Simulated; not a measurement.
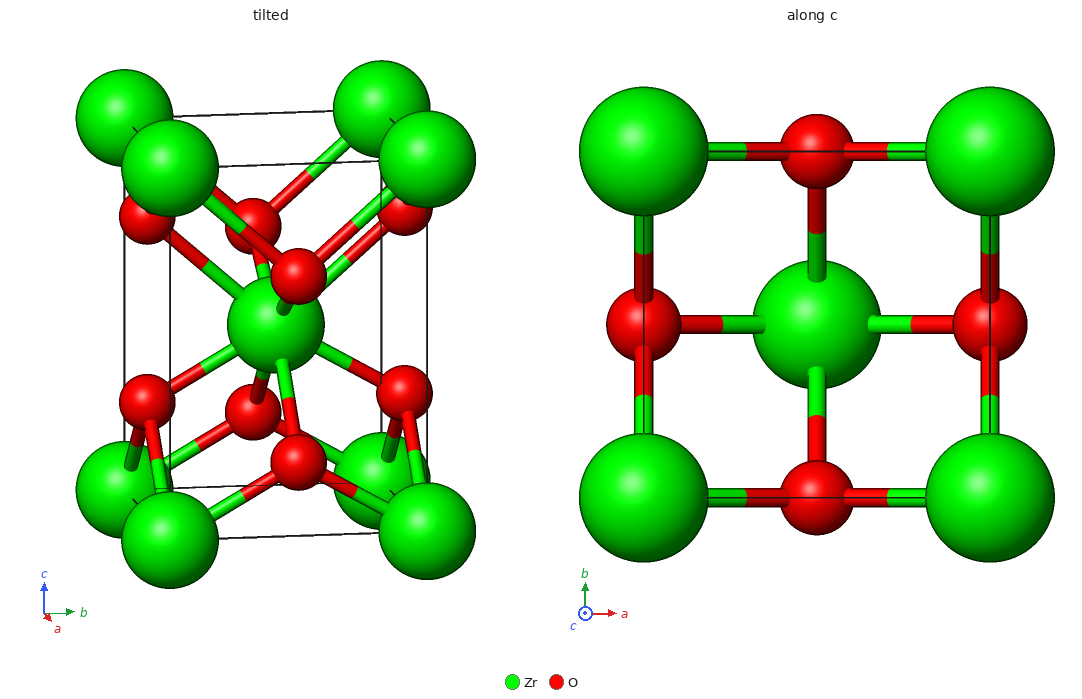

An orthographic ball-and-stick view of the structure, slightly off an axis and along the c axis. The edges of the conventional unit cell are marked.

ZrO$_{2}$, space group P4_2/nmc (No. 137), a = 3.601 Å, b = 3.601 Å, c = 5.227 Å, α = 90.00°, β = 90.00°, γ = 90.00°. The cell started as a structure as deposited in the Crystallography Open Database. Earlier steps of the study may have refined or changed the cell and positions. It was run through an electronic-structure code as a DFT input.

This one geometry was computed with an electronic-structure code (DFT, plane waves, PAW) at six levels of theory: HSE06, LDA, dielectric-dependent PBE0 (fraction 1/eps_inf of PBE), r2SCANh, PBE0 and PBE with spin-orbit coupling. It was relaxed beforehand with r2SCAN.

Question: Which level gives the highest pressure at this volume, and what does that say about its equilibrium volume?

Answer: Highest: PBE with spin-orbit coupling (3.9 GPa), which points to the largest equilibrium volume. Lowest, with the smallest volume: LDA (-8.7 GPa). Levels within 0.5 GPa of each other can't be told apart.

Question: How does the band gap change with the level of theory?

Answer: LDA: a gap of 3.95 eV, indirect; PBE with spin-orbit coupling: a gap of 4.06 eV, indirect; r2SCANh: a gap of 5.50 eV, indirect; HSE06: a gap of 5.71 eV, indirect; dielectric-dependent PBE0 (fraction 1/eps_inf of PBE): a gap of 5.80 eV, indirect; PBE0: a gap of 6.47 eV, indirect.

Question: Collect the results in a table.

Answer:
| level | cutoff (eV) | k-mesh of the run's cell | gap (eV) | pressure (GPa) |
| --- | --- | --- | --- | --- |
| HSE06 | 420 | 4×4×4 | 5.71 | -2.6 |
| LDA | 420 | 8×8×6 | 3.95 | -8.7 |
| dielectric-dependent PBE0 (fraction 1/eps_inf of PBE) | 420 | 4×4×4 | 5.80 | -0.9 |
| r2SCANh | 500 | 4×4×4 | 5.50 | -1.8 |
| PBE0 | 420 | 4×4×4 | 6.47 | -2.6 |
| PBE with spin-orbit coupling | 420 | 8×8×6 | 4.06 | 3.9 |

Gaps are taken on the k-mesh or band path of each run.

Time and hardware: 6 timed runs behind this (inputs of 6 atoms) took 2.6 to 53 s of wall time each (median 27 s), on 2 threads of AMD EPYC 7R13 (Zen 3), plus one NVIDIA H100 GPU for 5 of the runs. For example: LDA single point, 2.6 s on 2 threads; r2SCANh single point, 24 s on one NVIDIA H100 GPU, with 2 threads; HSE06 single point, 29 s on one NVIDIA H100 GPU, with 2 threads; PBE0 single point, 53 s on one NVIDIA H100 GPU, with 2 threads. The times give a sense of scale, and aren't a controlled comparison. The hosts were shared with other jobs. The program was a development build.
